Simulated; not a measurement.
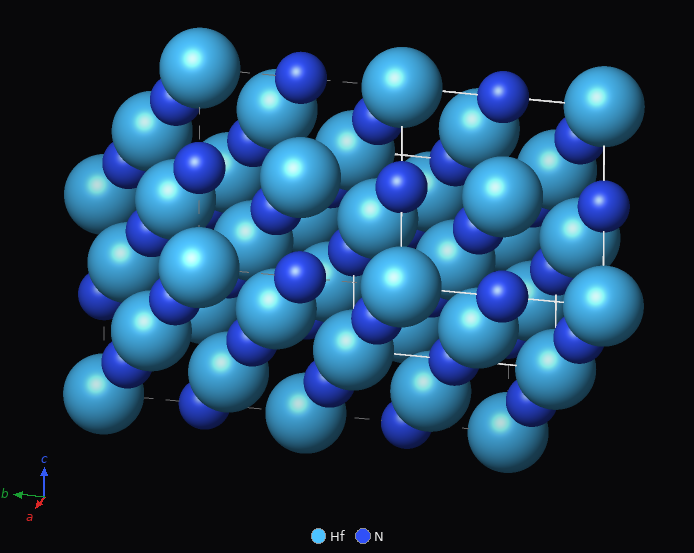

This spheres-only model is shown from a general direction. The solid frame is a single drawn cell (a repeat of the simulation cell) within a 2×2×1 block.

HfN, a = 4.51 Å, b = 4.50 Å, c = 4.50 Å, α = 89.02°, β = 91.05°, γ = 91.05°.

Method used: unnamed code, DFT r2SCAN, scalar-relativistic, plane waves, PAW. It ran with a kinetic-energy cutoff of 500 eV, k-points about 0.23 Å⁻¹ apart, Gaussian smearing of 0.1 eV, no spin polarisation.

**What is the band gap, if any?**

No gap: in this calculation bands cross the Fermi level.

**What is the computed pressure?**

The computed pressure is 4.6 GPa (compressed: it would expand). The stress isn't hydrostatic: its largest component is 6.9 GPa in size.

The initial geometry was a structure based on an entry of the Crystallography Open Database. The cell was then strained or its atoms displaced on purpose. A calculation with the program used it as input.

At this level of theory the run's own cell isn't at rest (compressed, at 5 GPa), so its distances can differ from those at equilibrium, the more so the softer the solid.

Cost: the r2SCAN single point behind this (2 atoms in its input) took 14 s of wall time on 2 threads of Arm Neoverse V1, with a peak memory of 0.57 GiB. Command: `dft run input.yaml --threads 2 --pin off --max-ram 5120MiB --backend cpu --events-out ev --progress --plain --runs-dir out`. The host was shared, and the program was a development build.
